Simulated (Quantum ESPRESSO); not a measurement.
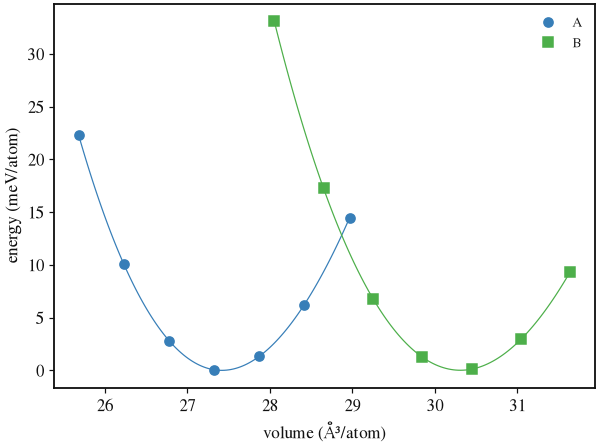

The figure compares two calculations of the energy against volume, each curve from its own zero. The first is for LuBi, space group Fm-3m (No. 225).

The cell holds 2 atoms.

Calculation (Quantum ESPRESSO 7.5): plane-wave DFT, no spin polarisation; energies at scaled volumes of the given cell, shape and fractions fixed, counted from the fit's minimum, third-order Birch-Murnaghan fit. Level: PBE.

```
       setting                    value
        k mesh                    8×8×8
   occupations              Fermi–Dirac
smearing width                  0.05 eV
    potentials  SSSP 1.3 efficiency PBE
   wave cutoff                 748.3 eV
density cutoff                  5987 eV
```

In the second, Lu is replaced by Sc on all its sites, which gives ScBi in the same structure. The second calculation uses wave cutoff 816.342 eV.

### Which of A and B is the second calculation, and what did the change do?

A. The equilibrium volume falls from 30.31 to 27.42 Å³/atom (−10 %) and the bulk modulus rises from 55.3 to 58.3 GPa (+5.4 %).

For both, limits of the calculation: spin-orbit coupling left out, heavy elements.

V0 and the bulk modulus come from third-order Birch–Murnaghan fits.

Cost: of two timed runs behind this (PBE equation of state; inputs of 2 atoms), the shorter needed 4.2 min of wall time and the longer 11 min, on one thread of Arm Neoverse V1 or Arm Neoverse V2. Launch command: `OMP_NUM_THREADS=1 pw.x -in pw.in > pw.out`. The hosts were shared, so the times are rough.
